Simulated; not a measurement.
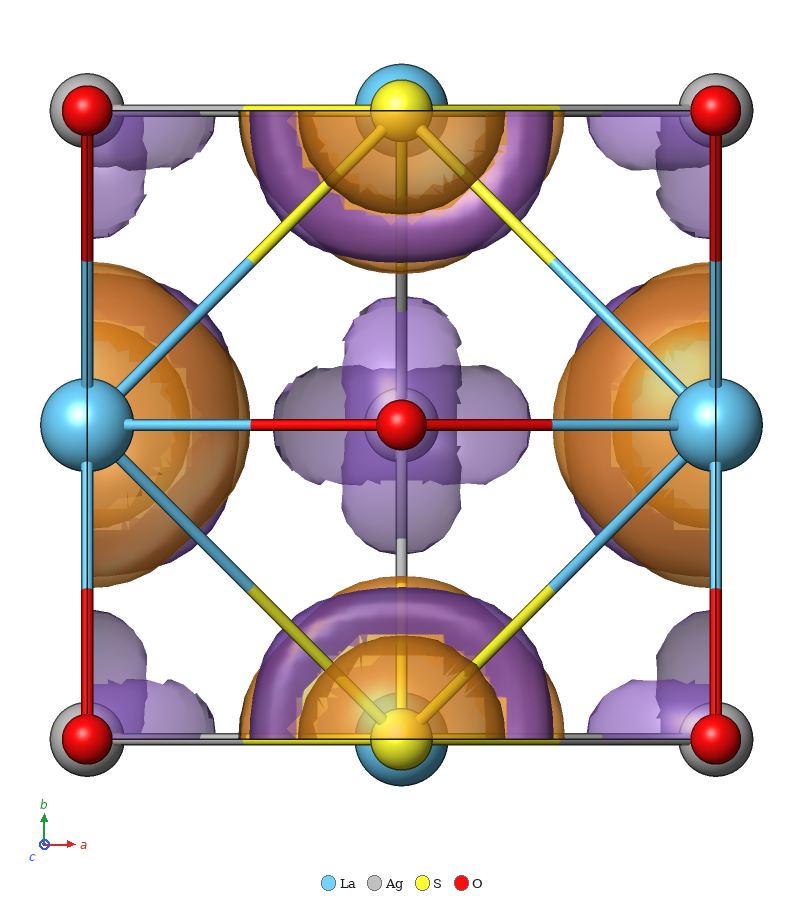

LaAgSO. Density of the crystal less the densities of its Ag sublattice and of the rest (La, S and O), each computed alone with the atoms in place (the rest with spin, the Ag sublattice without): orange surfaces at +0.03 and purple ones at −0.03 e/Å³, in the conventional cell seen along the c axis (the regions close to the nuclei are left out). Cores are masked to 1.0 Å (La), 0.9 Å (Ag), 0.7 Å (S) and 0.6 Å (O).

Space group P4/nmm.

All numbers below come from DFT r2SCAN, scalar-relativistic, plane waves, PAW.

Core electrons are frozen (PAW), so the fields are smoothed inside the atomic spheres.

### What does the difference density show?

Over the whole cell, outside the masked cores, the largest gain, 0.13 e/Å³, lies 0.9 Å from a sulfur nucleus, and the largest loss lies at the edge of the masked core of S.
- About 0.3 e is rearranged for each Ag atom.
- By Bader's partition Ag carries +0.31 e, so it gives electrons to the rest.

### What is E(crystal) − E(Ag sublattice) − E(rest) for each Ag atom?

E(crystal) − E(Ag sublattice) − E(rest) is −2.6 eV for each Ag atom (negative: bound). The references are the frozen sublattices, not the elements, so this isn't a formation energy. A moment in a sublattice run without spin would make it less negative.

Time and hardware: 3 timed runs behind this (inputs of 2 to 8 atoms) took 16 s to 1.8 min of wall time each, on 2 threads of Arm Neoverse N1. Launch command: `dft run input.yaml --threads 2 --pin off --max-ram 4096MiB --backend cpu --events-out ev --progress --plain --runs-dir out`. The hosts were shared, so the times are rough. The program was a development build.
